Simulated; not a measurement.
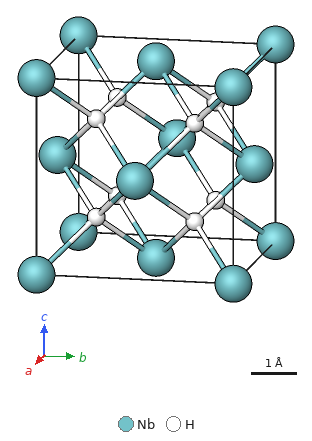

Lattice vibrations of solid NbH2, space group Fm-3m (No. 225), at the zone centre. A ball-and-stick model of the conventional cell (4 times the calculation's cell), seen slightly off an axis. Lengths and directions refer to the drawn axes.

These are results of DFT LDA, scalar-relativistic, plane waves, PAW, not measurements.

Input file:
```yaml
crystal:
  lattice:
    - [0.0, 2.2489469727, 2.2489469727]
    - [2.2489469727, 0.0, 2.2489469727]
    - [2.2489469727, 2.2489469727, 0.0]
  atoms:
    - { symbol: Nb, position: [0.0, 0.0, 0.0] }
    - { symbol: H, position: [0.25, 0.25, 0.25] }
    - { symbol: H, position: [0.75, 0.75, 0.75] }
basis:
  ecutwfc: 420
kpoints:
  mp_grid: { grid: [16, 16, 16] }
hamiltonian:
  xc: lda
scf:
  occupations: { method: fermi_dirac, width: 0.15 }
output:
  eigenvalues: true
phonons:
  method: dfpt
  eigenvectors: true
```

Launched with:
```bash
dft run input.yaml --threads 1 --pin off --max-ram 3072MiB --backend cpu --events-out ev --progress --plain --runs-dir out
```

The frequencies depend somewhat on the k-mesh and the smearing.

Which optical modes does it have, at what frequencies, and is it stable there?

Answer. The calculation's cell holds 3 atoms, so there are 6 optical modes, in 2 levels. The optical modes span T₁u + T₂g. No level is unstable.

```tsv
level	symmetry	frequency (cm⁻¹)	activity
1	T₁u	1132	infrared-active
2	T₂g	1313	Raman-active
```

In this calculation the crystal has no gap, so free carriers would screen its infrared response.

The modes drawn as arrows (one member of each degenerate set):

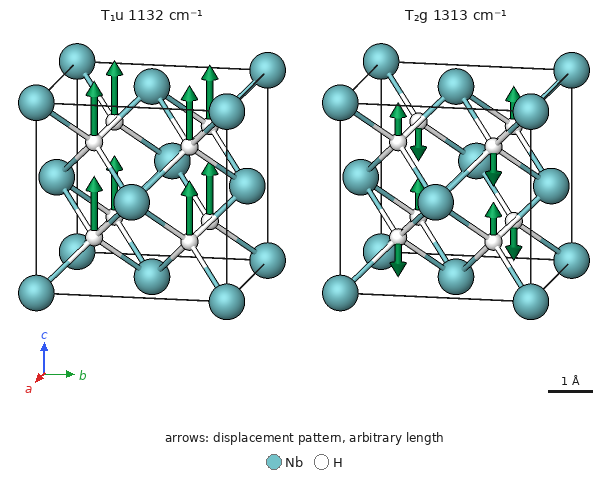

Time and hardware: a run of the LDA phonon calculation behind this took 25 s of wall time on one thread of Arm Neoverse V1, with a peak memory of 0.53 GiB. The host was shared with other jobs. The program was a development build.
